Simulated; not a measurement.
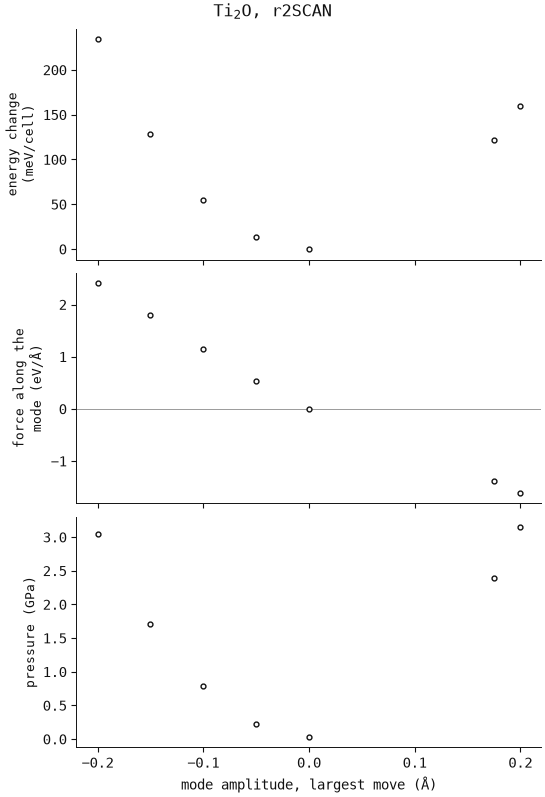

Plotted: energy change, force along the mode and pressure against mode amplitude for Ti₂O, space group P-3m1 (No. 164).

Starting cell:
```xyz
3
Lattice="2.9688 0.0000 0.0000 -1.4844 2.5711 0.0000 0.0000 0.0000 4.8887" Properties=species:S:1:pos:R:3 pbc="T T T"
Ti    1.4844    0.8570    1.3237
Ti    0.0000    1.7140    3.5651
O     0.0000    0.0000    0.0000
```

Displacement pattern for amplitude 1 (x, y, z for each atom, in the order of the cell):
| atom | x | y | z |
| --- | --- | --- | --- |
| Ti1 | 0.00 | 1.00 | 0.00 |
| Ti2 | 0.00 | −1.00 | 0.00 |
| O3 | 0.00 | 0.00 | 0.00 |

Computed with an electronic-structure code: a normal mode of the cell frozen into a crystal at growing amplitude, by plane-wave density functional theory with PAW datasets, free energies less that of the undisturbed cell, pressure positive in compression; scalar-relativistic. Level: r2SCAN+U, no spin polarisation.

- wave cutoff: 500 eV
- k mesh: 18×18×10
- occupations: Gaussian
- smearing width: 0.15 eV
- k shift: (0, 0, 0) (mesh steps)
- start: relaxed

The points at mode amplitude 0.050 Å, 0.100 Å and 0.150 Å are left out of the plot. What values does the calculation give there?

```json
{"mode amplitude, largest move (Å)": "0.050", "energy change (meV/cell)": "11.5", "force along the mode (eV/Å)": "-0.44", "pressure (GPa)": "0.229"}
{"mode amplitude, largest move (Å)": "0.100", "energy change (meV/cell)": "42.4", "force along the mode (eV/Å)": "-0.79", "pressure (GPa)": "0.804"}
{"mode amplitude, largest move (Å)": "0.150", "energy change (meV/cell)": "90.6", "force along the mode (eV/Å)": "-1.16", "pressure (GPa)": "1.757"}
```

Limits of the calculation: bands overlap; no spin polarisation, a magnetic state may lie lower.

Timing: 10 of the runs behind this (r2SCAN+U single point; inputs of 3 atoms) took 24 to 33 s of wall time each (median 32 s), on 1 to 2 threads of Intel Xeon 6975P-C (Granite Rapids) or Intel Xeon Platinum 8559C (Emerald Rapids). Launch command of the longest: `dft run input.yaml --threads 2 --pin off --max-ram 5120MiB --backend cpu --events-out ev --progress --plain --runs-dir out`. The hosts were shared, and the program was a development build.
